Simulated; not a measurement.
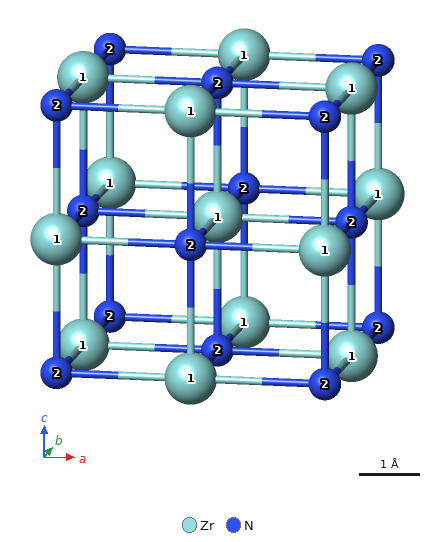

**Figure 1.** The structure (ball-and-stick view of the cell 4 times as large as that of the calculation, set on its symmetry axes, seen slightly off an axis; atoms are numbered from 1 in the order of the input).

# Run report: ZrN (charge −2), single-point calculation (part 1 of 2)

- system: ZrN (2 atoms in the cell, total charge −2)
- method: DFT LDA+D3(BJ)+U, scalar-relativistic, plane waves, PAW, U = 3.9 eV, J = 1 eV on Zr d

The structure derives from a Materials Project entry. The run did not end well. It belongs to a series of runs on one base structure; here: as before, with the keys of group limits set back to the reference's. Figures and captions count atoms from 1; the log counts them from 0 in places.

### The program's output
```
Warning: crystal.symmetry: narrowed to the stabiliser of the k-point mesh — unitary ops 48 → 2; excluded 46 operations that carry a point of the 2×7×5 mesh (shift [0, 0, 0]) off the mesh (the run samples exactly the mesh kpoints.mp_grid names, as under crystal.symmetry.detect: false, and its converged state has the mesh's symmetry, not the crystal's; ε∞, the Born charges and the force constants of a linear response (`dielectric:` by the response, `phonons.method: dfpt`) are averaged over those of the crystal's operations that the state keeps within a tolerance, where `mesh_tensors`, `unaveraged_element` or `gamma_mean_max_change_ev_ang2` stands beside them; a row that `dielectric.field_direction` solves alone is averaged likewise, with nothing beside; a Γ-centred mesh of equal divisions is mapped onto itself by every operation and keeps the whole group, as does a half-shifted one under kpoints.further_shifts: images)
Warning: the engine holds no damping parameters fitted to this dispersion correction and functional, so the run takes those fitted to pbe (hamiltonian.dispersion, under Limitations)
Zr: projections on atomic orbitals take those of the free atom [Ar 3d10] 4s2 4p6 4d2 5s2, of charge +0.00 (hamiltonian.pseudopotentials.projection_atoms); the dataset's partial waves leave at most 4.4e-6 of an orbital's norm unspanned inside its sphere
N: projections on atomic orbitals take those of the free atom [He] 2s2 2p3, of charge +0.00 (hamiltonian.pseudopotentials.projection_atoms); the dataset's partial waves leave at most 9.3e-9 of an orbital's norm unspanned inside its sphere
Engine: dft, x86_64-unknown-linux-gnu
Pseudopotentials: kind: paw
Pseudopotential: Zr, paw, valence charge 12, recommended cutoff 420 eV (normal), Zr.paw
Pseudopotential: N, paw, valence charge 5, recommended cutoff 420 eV (normal), N.paw
Functional definition: SPW92
  exchange = slater_x
  correlation = pw_c
Crystal: 2 atoms, lattice volume = 24.152 Å³
Basis set: ecut = 420 eV, 459 PW (Γ)
Bands: 14, of which v1, the nominal top of the filled ones, is band 10 counted from 1 (9 counted from 0)
Symmetry: 2 space group operations
k-points: 36 of 70
Non-local potential: Zr, projectors of the file, l = 0: 3, l = 1: 2, l = 2: 2, l = 3: 2
Non-local potential: N, projectors of the file, l = 0: 2, l = 1: 2, l = 2: 1
PAW form: soft (Blöchl's): semilocal exchange-correlation on the pseudo side does not see the compensation charge
PAW frozen core: Zr, regenerated for the run's functional, and the local potential with it (the file was generated under x = pbe(κ = 0.804, μ = 0.2195149727645171), c = pbe(β = 0.06672455060314922))
PAW frozen core: N, regenerated for the run's functional, and the local potential with it (the file was generated under x = pbe(κ = 0.804, μ = 0.2195149727645171), c = pbe(β = 0.06672455060314922))
PAW one-centre angular grid: Zr, 590 points (default); XC on 64 Gauss nodes
PAW one-centre angular grid: N, 110 points (default); XC on 64 Gauss nodes
Initial density: superposition of atomic densities (chi_scale 0.1, normalization cell, long waves kept (reshape's long-wave potential 0.00 eV rms))
Starting moments: Σ|m| = 1 μB on 2 of 2 sites
Initial wavefunctions: pseudopotential atomic-orbital guess
Functional: x = slater, c = lda
SCF iter   1: F=—  HF=-4416.934975 eV  |F-HF|=—  |Δ(HF+E_count)|=         —  Δρ=8.73e-2 (↑8.73e-2 ↓6.37e-2)  dr2=5.38e0  dr2_m=6.60e-2  M=1.000 μB ∫|m|=1.000 μB  β_m=1.00  ethr=3.10e-3  ⟨swp⟩=5.0  Hψ=10492  notcnv=0  defer=8
automatic band count: the SCF goes on with 18 bands, as 14 were too few: the levels above may hold too much charge
preconditioner: auto → none  [metal: Δε(μ)=0.007 eV  Ē_g=22.001 eV  σ=0.068 eV  W_gap=0.06  n_scr=8 (ndim 8)  ℏωp=31.2 eV  f_vac=0.000  D(μ)=2.00/eV (n_scr^D=14)  sad-step TF]
SCF iter   2: F=—  HF=-4416.469369 eV  |F-HF|=—  |Δ(HF+E_count)|=         —  Δρ=6.34e-2 (↑6.34e-2 ↓4.86e-2)  dr2=2.82e0  dr2_m=6.76e-2  M=0.257 μB ∫|m|=0.257 μB  β_m=0.30  ethr=3.10e-3  ⟨swp⟩=2.9  Hψ=3015  notcnv=0  defer=126
Mixer restart at iter 2: flushing history
SCF iter   3: F=—  HF=-4415.780363 eV  |F-HF|=—  |Δ(HF+E_count)|=   6.89e-1  Δρ=3.48e-2 (↑3.48e-2 ↓2.30e-2)  dr2=5.58e-1  dr2_m=4.12e-2  M=0.204 μB ∫|m|=0.205 μB  β_m=0.30  ethr=3.10e-3  ⟨swp⟩=2.1  Hψ=2342  notcnv=0  defer=126
SCF iter   4: F=—  HF=-4415.741708 eV  |F-HF|=—  |Δ(HF+E_count)|=   3.87e-2  Δρ=1.08e-2 (↑1.08e-2 ↓9.96e-3)  dr2=6.69e-3  dr2_m=1.80e-2  M=0.225 μB ∫|m|=0.226 μB  β_m=0.30  ethr=2.94e-3  ⟨swp⟩=2.7  Hψ=2629  notcnv=0  defer=131
SCF iter   5: F=—  HF=-4415.833393 eV  |F-HF|=—  |Δ(HF+E_count)|=   9.17e-2  Δρ=7.96e-3 (↑7.96e-3 ↓7.03e-3)  dr2=4.33e-3  dr2_m=9.45e-3  M=0.221 μB ∫|m|=0.221 μB  β_m=0.30  ethr=3.52e-5  ⟨swp⟩=2.2  Hψ=1647  notcnv=0  defer=131
SCF iter   6: F=—  HF=-4415.883994 eV  |F-HF|=—  |Δ(HF+E_count)|=   5.06e-2  Δρ=5.34e-3 (↑4.56e-3 ↓5.34e-3)  dr2=1.31e-3  dr2_m=5.19e-3  M=0.211 μB ∫|m|=0.211 μB  β_m=0.30  ethr=2.28e-5  ⟨swp⟩=2.2  Hψ=1998  notcnv=0  defer=131
SCF iter   7: F=—  HF=-4415.905621 eV  |F-HF|=—  |Δ(HF+E_count)|=   2.16e-2  Δρ=3.72e-3 (↑3.72e-3 ↓3.45e-3)  dr2=1.34e-4  dr2_m=2.81e-3  M=0.210 μB ∫|m|=0.210 μB  β_m=0.30  ethr=6.87e-6  ⟨swp⟩=1.9  Hψ=1439  notcnv=0  defer=131
SCF iter   8: F=—  HF=-4415.917429 eV  |F-HF|=—  |Δ(HF+E_count)|=   1.18e-2  Δρ=2.88e-3 (↑2.88e-3 ↓2.52e-3)  dr2=1.77e-4  dr2_m=1.58e-3  M=0.208 μB ∫|m|=0.208 μB  β_m=0.30  ethr=7.04e-7  ⟨swp⟩=2.2  Hψ=1559  notcnv=0  defer=131
Mixer restart at iter 8: flushing history
spin-set hold released at iteration 8 (site moments contracting): the magnetisation degrees of freedom join the quasi-Newton model from the next iteration; the mixer history was flushed
SCF iter   9: F=—  HF=-4415.923797 eV  |F-HF|=—  |Δ(HF+E_count)|=   6.37e-3  Δρ=2.23e-3 (↑2.23e-3 ↓1.94e-3)  dr2=1.01e-4  dr2_m=9.26e-4  M=0.206 μB ∫|m|=0.206 μB  β_m=0.65  ethr=7.04e-7  ⟨swp⟩=1.9  Hψ=1514  notcnv=0  defer=131
SCF iter  10: F=—  HF=-4415.932518 eV  |F-HF|=—  |Δ(HF+E_count)|=   8.72e-3  Δρ=8.13e-4 (↑8.13e-4 ↓6.61e-4)  dr2=1.39e-4  dr2_m=8.72e-5  M=0.198 μB ∫|m|=0.198 μB  β_m=0.82  ethr=5.30e-7  ⟨swp⟩=2.0  Hψ=1843  notcnv=0  defer=131
SCF iter  11: F=—  HF=-4415.933248 eV  |F-HF|=—  |Δ(HF+E_count)|=   7.30e-4  Δρ=9.40e-4 (↑9.40e-4 ↓6.98e-4)  dr2=4.97e-4  dr2_m=4.59e-5  M=0.195 μB ∫|m|=0.195 μB  β_m=0.83  ethr=5.30e-7  ⟨swp⟩=2.0  Hψ=1940  notcnv=0  defer=127
SCF iter  12: F=—  HF=-4415.933608 eV  |F-HF|=—  |Δ(HF+E_count)|=   3.59e-4  Δρ=4.61e-4 (↑4.61e-4 ↓4.48e-4)  dr2=9.29e-5  dr2_m=2.49e-5  M=0.196 μB ∫|m|=0.196 μB  β_m=0.91  ethr=5.30e-7  ⟨swp⟩=2.1  Hψ=1749  notcnv=0  defer=127
SCF iter  13: F=—  HF=-4415.933914 eV  |F-HF|=—  |Δ(HF+E_count)|=   3.06e-4  Δρ=2.89e-4 (↑2.89e-4 ↓2.59e-4)  dr2=1.04e-5  dr2_m=1.38e-5  M=0.199 μB ∫|m|=0.199 μB  β_m=0.96  ethr=4.89e-7  ⟨swp⟩=2.3  Hψ=1842  notcnv=0  defer=127
SCF iter  14: F=—  HF=-4415.934087 eV  |F-HF|=—  |Δ(HF+E_count)|=   1.73e-4  Δρ=2.06e-4 (↑2.06e-4 ↓1.47e-4)  dr2=1.83e-6  dr2_m=6.46e-6  M=0.202 μB ∫|m|=0.204 μB  β_m=0.98  ethr=5.50e-8  ⟨swp⟩=2.0  Hψ=1895  notcnv=0  defer=127
SCF iter  15: F=—  HF=-4415.934178 eV  |F-HF|=—  |Δ(HF+E_count)|=   9.11e-5  Δρ=1.49e-4 (↑1.49e-4 ↓9.97e-5)  dr2=2.58e-6  dr2_m=2.94e-6  M=0.204 μB ∫|m|=0.206 μB  β_m=0.99  ethr=9.62e-9  ⟨swp⟩=2.1  Hψ=1879  notcnv=0  defer=127
SCF iter  16: F=—  HF=-4415.934246 eV  |F-HF|=—  |Δ(HF+E_count)|=   6.79e-5  Δρ=1.27e-4 (↑1.27e-4 ↓1.07e-4)  dr2=1.97e-6  dr2_m=2.45e-6  M=0.205 μB ∫|m|=0.207 μB  β_m=0.99  ethr=9.62e-9  ⟨swp⟩=2.0  Hψ=1886  notcnv=0  defer=127
SCF iter  17: F=—  HF=-4415.934271 eV  |F-HF|=—  |Δ(HF+E_count)|=   2.52e-5  Δρ=1.24e-4 (↑1.24e-4 ↓7.28e-5)  dr2=1.03e-6  dr2_m=1.94e-6  M=0.204 μB ∫|m|=0.206 μB  β_m=0.54  ethr=9.62e-9  ⟨swp⟩=2.0  Hψ=1838  notcnv=0  defer=127
SCF iter  18: F=—  HF=-4415.934322 eV  |F-HF|=—  |Δ(HF+E_count)|=   5.14e-5  Δρ=1.09e-4 (↑1.09e-4 ↓7.16e-5)  dr2=2.55e-7  dr2_m=1.75e-6  M=0.202 μB ∫|m|=0.204 μB  β_m=1.00  ethr=5.42e-9  ⟨swp⟩=2.0  Hψ=1869  notcnv=0  defer=127
SCF iter  19: F=—  HF=-4415.934374 eV  |F-HF|=—  |Δ(HF+E_count)|=   5.16e-5  Δρ=9.39e-5 (↑9.39e-5 ↓6.74e-5)  dr2=3.10e-7  dr2_m=1.38e-6  M=0.200 μB ∫|m|=0.202 μB  β_m=0.23  ethr=5.26e-10  ⟨swp⟩=9.7  Hψ=6787  notcnv=0
SCF iter  20: F=—  HF=-4415.934419 eV  |F-HF|=—  |Δ(HF+E_count)|=   4.48e-5  Δρ=7.65e-5 (↑7.65e-5 ↓6.04e-5)  dr2=2.40e-7  dr2_m=9.57e-7  M=0.196 μB ∫|m|=0.199 μB  β_m=0.49  ethr=1.34e-9  ⟨swp⟩=3.0  Hψ=2156  notcnv=0
SCF iter  21: F=—  HF=-4415.934477 eV  |F-HF|=—  |Δ(HF+E_count)|=   5.87e-5  Δρ=7.66e-5 (↑6.52e-5 ↓7.66e-5)  dr2=1.43e-6  dr2_m=3.91e-7  M=0.192 μB ∫|m|=0.198 μB  β_m=0.95  ethr=1.26e-9  ⟨swp⟩=3.2  Hψ=2499  notcnv=0
SCF iter  22: F=—  HF=-4415.934484 eV  |F-HF|=—  |Δ(HF+E_count)|=   6.89e-6  Δρ=9.97e-5 (↑9.97e-5 ↓7.38e-5)  dr2=2.24e-6  dr2_m=4.95e-7  M=0.190 μB ∫|m|=0.197 μB  β_m=0.97  ethr=1.26e-9  ⟨swp⟩=3.3  Hψ=2271  notcnv=0
SCF iter  23: F=—  HF=-4415.934492 eV  |F-HF|=—  |Δ(HF+E_count)|=   7.97e-6  Δρ=8.29e-5 (↑8.17e-5 ↓8.29e-5)  dr2=6.09e-6  dr2_m=1.10e-7  M=0.190 μB ∫|m|=0.197 μB  β_m=0.79  ethr=1.26e-9  ⟨swp⟩=2.1  Hψ=1905  notcnv=0
SCF iter  24: F=—  HF=-4415.934493 eV  |F-HF|=—  |Δ(HF+E_count)|=   7.05e-7  Δρ=3.98e-5 (↑3.98e-5 ↓3.01e-5)  dr2=8.05e-7  dr2_m=7.38e-8  M=0.189 μB ∫|m|=0.196 μB  β_m=0.71  ethr=1.26e-9  ⟨swp⟩=2.2  Hψ=1902  notcnv=0
SCF iter  25: F=—  HF=-4415.934493 eV  |F-HF|=—  |Δ(HF+E_count)|=   2.40e-7  Δρ=2.87e-5 (↑2.87e-5 ↓1.79e-5)  dr2=1.82e-7  dr2_m=2.97e-8  M=0.190 μB ∫|m|=0.196 μB  β_m=0.86  ethr=1.26e-9  ⟨swp⟩=2.0  Hψ=1854  notcnv=0
iter 26 did not close the SCF: its close was put off for a magnetic moment that had not settled (scf_convergence_deferred on its scf_iter line)
SCF iter  26: F=-4415.934494 eV  HF=-4415.934494 eV  |F-HF|=4.73e-8  |Δ(HF+E_count)|=   9.41e-7  Δρ=1.08e-5 (↑1.08e-5 ↓8.03e-6)  dr2=2.04e-8  dr2_m=1.10e-8  M=0.189 μB ∫|m|=0.196 μB  β_m=0.93  ethr=5.26e-10  ⟨swp⟩=6.0  Hψ=5560  notcnv=0
iter 27 did not close the SCF: its close was put off for a magnetic moment that had not settled (scf_convergence_deferred on its scf_iter line)
SCF iter  27: F=-4415.934494 eV  HF=-4415.934494 eV  |F-HF|=2.23e-9  |Δ(HF+E_count)|=   1.52e-7  Δρ=6.29e-6 (↑6.29e-6 ↓4.42e-6)  dr2=1.19e-8  dr2_m=1.60e-9  M=0.189 μB ∫|m|=0.196 μB  β_m=0.83  ethr=1.07e-10  ⟨swp⟩=1.7  Hψ=3603  notcnv=0
iter 28 did not close the SCF: its close was put off for a magnetic moment that had not settled (scf_convergence_deferred on its scf_iter line)
SCF iter  28: F=-4415.934494 eV  HF=-4415.934494 eV  |F-HF|=3.63e-9  |Δ(HF+E_count)|=   2.45e-8  Δρ=4.46e-6 (↑4.46e-6 ↓2.99e-6)  dr2=4.45e-9  dr2_m=7.67e-10  M=0.189 μB ∫|m|=0.196 μB  β_m=0.92  ethr=6.24e-11  ⟨swp⟩=1.9  Hψ=3487  notcnv=0
iter 29 did not close the SCF: its close was put off for a magnetic moment that had not settled (scf_convergence_deferred on its scf_iter line)
SCF iter  29: F=-4415.934494 eV  HF=-4415.934494 eV  |F-HF|=2.20e-10  |Δ(HF+E_count)|=   1.85e-8  Δρ=1.48e-6 (↑1.48e-6 ↓1.11e-6)  dr2=6.97e-10  dr2_m=9.53e-11  M=0.189 μB ∫|m|=0.196 μB  β_m=0.96  ethr=2.34e-11  ⟨swp⟩=1.0  Hψ=3449  notcnv=0
SCF iter  30: F=-4415.934494 eV  HF=-4415.934494 eV  |F-HF|=1.36e-11  |Δ(HF+E_count)|=   1.23e-9  Δρ=4.35e-7 (↑4.35e-7 ↓3.51e-7)  dr2=6.38e-11  dr2_m=1.24e-11  M=0.189 μB ∫|m|=0.196 μB  ethr=3.67e-12  ⟨swp⟩=1.0  Hψ=3413  notcnv=0
SCF 1 converged in 30 iterations: F = -4415.934494 eV  dr2 = 6.38e-11
  greatest PAW one-centre occupation: 0.999 electrons in one spin orbital (limit 2), on the Zr atom at site 0 (counted from 0), in its partial waves of l = 0
Bands: 40, of which v1, the nominal top of the filled ones, is band 10 counted from 1 (9 counted from 0)
Initial density: read from a saved state, or passed on in memory by an earlier SCF of this step, an earlier step, the calling program or the single point that the run made first
iter 1 solved again at ethr=5.13e-6 eV; its pass at ethr=3.10e-3 eV (dr2=9.74e-4 eV) is discarded
SCF iter   1: F=—  HF=-4415.926967 eV  |F-HF|=—  |Δ(HF+E_count)|=         —  Δρ=2.60e-3  dr2=9.98e-4  ethr=5.13e-6  ⟨swp⟩=3.4  Hψ=9128  notcnv=0
preconditioner: auto → none  [metal: Δε(μ)=0.024 eV  Ē_g=42.333 eV  σ=0.068 eV  W_gap=0.19  n_scr=8 (ndim 8)  ℏωp=31.2 eV  f_vac=0.000  D(μ)=1.73/eV (n_scr^D=14)]
SCF iter   2: F=-4415.927066 eV  HF=-4415.926924 eV  |F-HF|=1.42e-4  |Δ(HF+E_count)|=   4.30e-5  Δρ=1.67e-3  dr2=2.44e-4  ethr=5.13e-6  ⟨swp⟩=1.1  Hψ=1588  notcnv=0
SCF 2 converged in 2 iterations: F = -4415.927066 eV  dr2 = 2.44e-4
Bands: 18, of which v1, the nominal top of the filled ones, is band 10 counted from 1 (9 counted from 0)
```

Run time: the LDA+D3(BJ)+U single point behind this (2 atoms in its input) was stopped at its time limit after 46 s of wall time on one thread (processor not recorded). Command: `dft run input.yaml --threads 1 --pin off --max-ram 1331MiB --backend cpu --events-out ev --progress --plain --runs-dir out`. The program was a development build.
